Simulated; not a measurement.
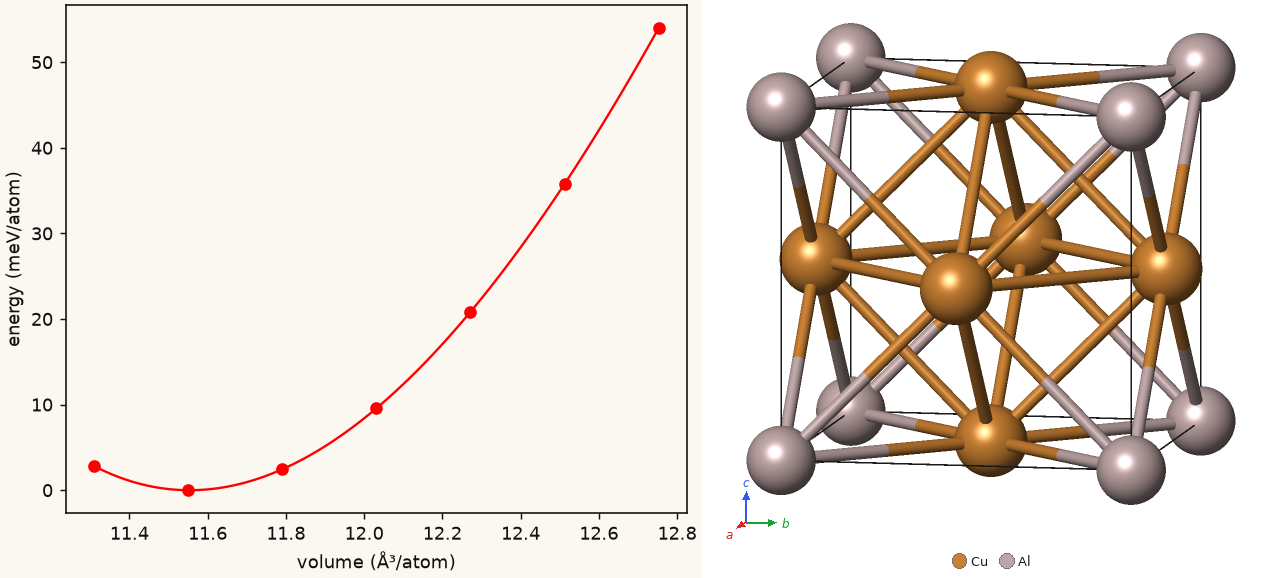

Plotted: energy against volume for AlCu₃, space group Pm-3m (No. 221). The conventional cell is drawn beside the plot.

Starting cell:
```xyz
4
Lattice="3.6374 0.0000 0.0000 0.0000 3.6374 0.0000 0.0000 0.0000 3.6374" Properties=species:S:1:pos:R:3 pbc="T T T"
Cu    0.0000    1.8187    1.8187
Cu    1.8187    0.0000    1.8187
Cu    1.8187    1.8187    0.0000
Al    0.0000    0.0000    0.0000
```

Computed with an electronic-structure code: plane-wave DFT, no spin polarisation; energies at scaled volumes of the given cell, shape and fractions fixed, counted from the fit's minimum, third-order Birch-Murnaghan fit. Level: LDA.

- k mesh: 7×7×7
- occupations: Fermi–Dirac
- smearing width: 0.05 eV
- potentials: built-in PAW
- wave cutoff: 420 eV
- density cutoff: 1680 eV

This calculation gives: equilibrium volume 11.55 Å³/atom and bulk modulus 168 GPa.

Now the level changes from LDA to r2SCAN. The second calculation uses wave cutoff 500.0 eV. What happens?

The equilibrium volume rises from 11.55 to 12.07 Å³/atom (+4.5 %) and the bulk modulus falls from 168 to 152 GPa (−10 %).

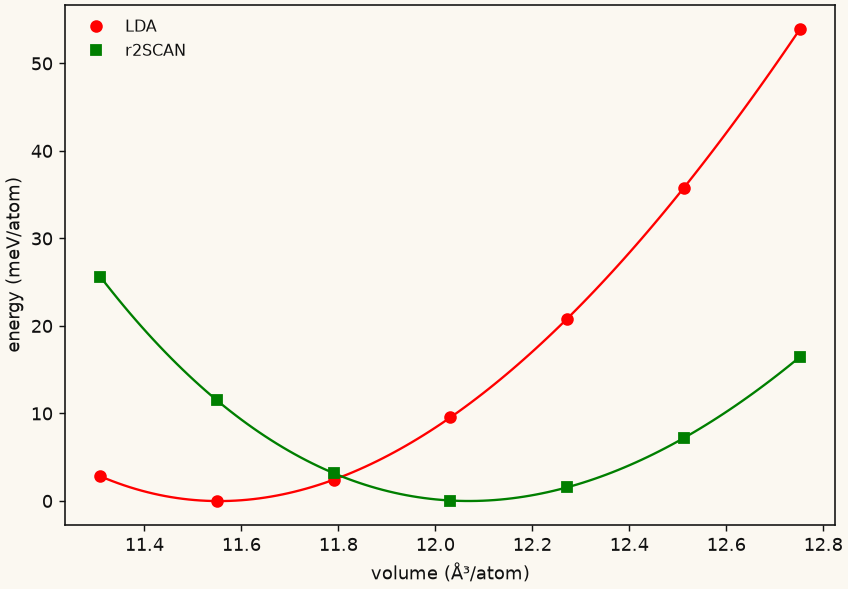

The two results together.

V0 and the bulk modulus come from third-order Birch–Murnaghan fits.

Wall-clock times with 4 atoms in the input: LDA single point (7 runs), 1 to 2.3 s each; r2SCAN single point (7 runs), 3.2 to 4.1 s each; LDA equation of state, 11 s; r2SCAN equation of state, 25 s. They ran on 2 threads of Arm Neoverse V2. This isn't a like-for-like benchmark. The hosts were shared with other jobs. The program was a development build.
